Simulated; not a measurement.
A structure file:

```cif
data_structure
_symmetry_space_group_name_H-M 'P 1'
_symmetry_Int_Tables_number 1
_cell_length_a 4.0076
_cell_length_b 11.8728
_cell_length_c 5.6676
_cell_angle_alpha 90.000
_cell_angle_beta 90.000
_cell_angle_gamma 90.000
_cell_volume 269.67
loop_
_atom_site_label
_atom_site_type_symbol
_atom_site_fract_x
_atom_site_fract_y
_atom_site_fract_z
_atom_site_occupancy
Zn1 Zn 0.00000 0.92193 0.00000 1
Zn2 Zn 0.50000 0.07807 0.50000 1
Zn3 Zn 0.00000 0.24684 0.00000 1
Zn4 Zn 0.50000 0.41561 0.50000 1
Zn5 Zn 0.00000 0.58439 0.00000 1
Zn6 Zn 0.50000 0.75316 0.50000 1
Se1 Se 0.00000 0.41561 0.25000 1
Se2 Se 0.50000 0.58439 0.75000 1
Se3 Se 0.00000 0.75316 0.25000 1
Se4 Se 0.50000 0.92193 0.75000 1
Se5 Se 0.00000 0.07807 0.25000 1
Se6 Se 0.50000 0.24684 0.75000 1
```

**Describe what this structure looks like.**

The formula is ZnSe. Its lattice is primitive orthorhombic, its space group Pmn2_1 (No. 31). Atoms per cell: 12 (6 Zn, 6 Se). Zn bonds to four Se in a tetrahedral arrangement at 2.33 to 2.45 Å. Se is coordinated by four Zn in a tetrahedral arrangement at 2.33 to 2.45 Å. The bonds build a three-dimensional framework.

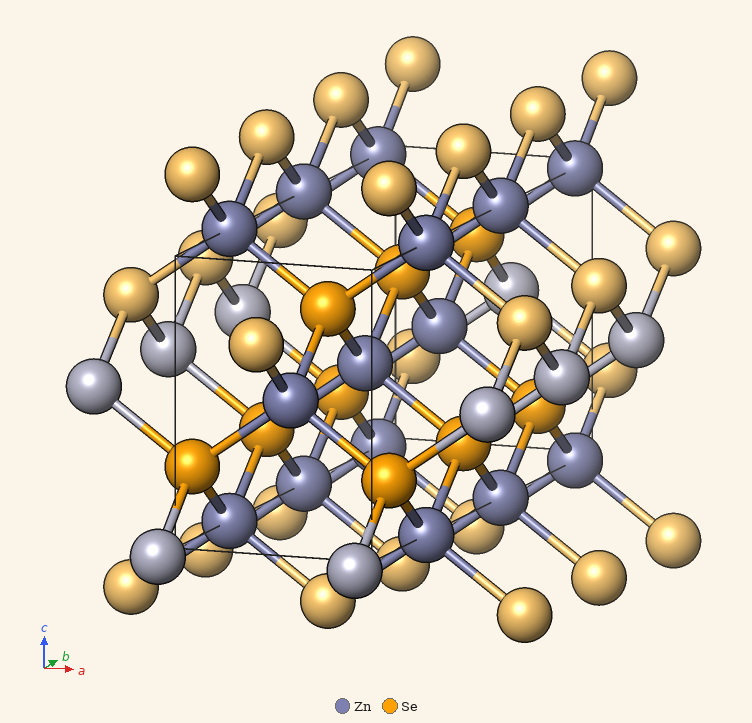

The crystal in a ball-and-stick representation, seen slightly off an axis. Thin lines show the conventional unit cell, with boundary atoms drawn in all their periodic places. The bonded neighbours beyond the faces are included, in fainter colours. Colours: zinc blue, selenium orange.

Origin of the cell: a structure as deposited in the Crystallography Open Database. The crystal was then opened or pressed together across a cut. The program was used for an electronic-structure calculation on it.

At this level of theory the run's own cell isn't at rest (forces up to 0.8 eV/Å), so its distances can differ from those at equilibrium, the more so the softer the solid.

The r2SCAN single point behind this (12 atoms in its input) took 26 s (wall time) on 2 threads of AMD EPYC 9R45 (Zen 5), with a peak memory of 1.4 GiB. Launch command: `dft run input.yaml --threads 2 --pin off --max-ram 5120MiB --backend cpu --events-out ev --progress --plain --runs-dir out`. The host was shared with other jobs. The program was a development build.
